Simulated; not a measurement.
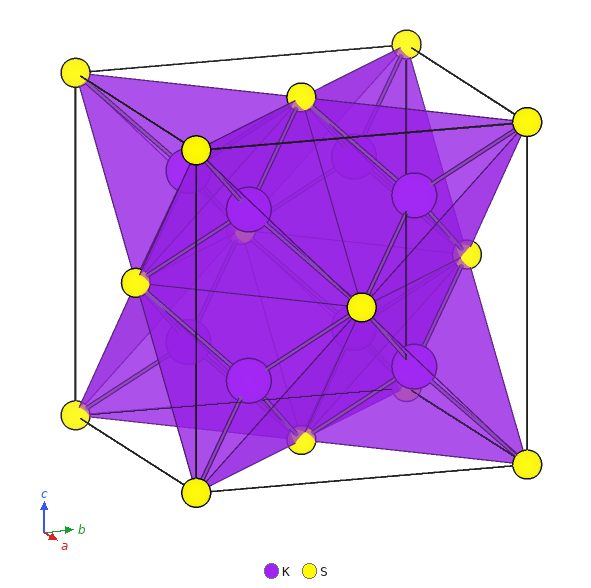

We look at a polyhedral model of the crystal slightly off an axis. The wireframe shows the conventional unit cell. Cell: a = 7.391 Å, b = 7.391 Å, c = 7.391 Å, α = 90.00°, β = 90.00°, γ = 90.00°.

Composition: K2S. It is face-centred cubic, space group Fm-3m (No. 225). It belongs to the family called antifluorite. With Z = 4, the cell contains 8 K, 4 S. The polyhedra are KS4 tetrahedra; they share corners and edges. K bonds to four S in a tetrahedral arrangement at about 3.2 Å. The S atoms are each bonded to eight K in a cubic arrangement at about 3.2 Å. The bonds build a three-dimensional framework.

The cell started as a structure as deposited in the Crystallography Open Database. Earlier steps of the study may have refined or changed the cell and positions. The program was used for an electronic-structure calculation on it.

Time and hardware: the PBE single point behind this (3 atoms in its input) took 1.6 s of wall time on one thread of Intel Xeon Platinum 8375C (Ice Lake), with a peak memory of 0.4 GiB. The host was shared, so the time is rough. The program was a development build.
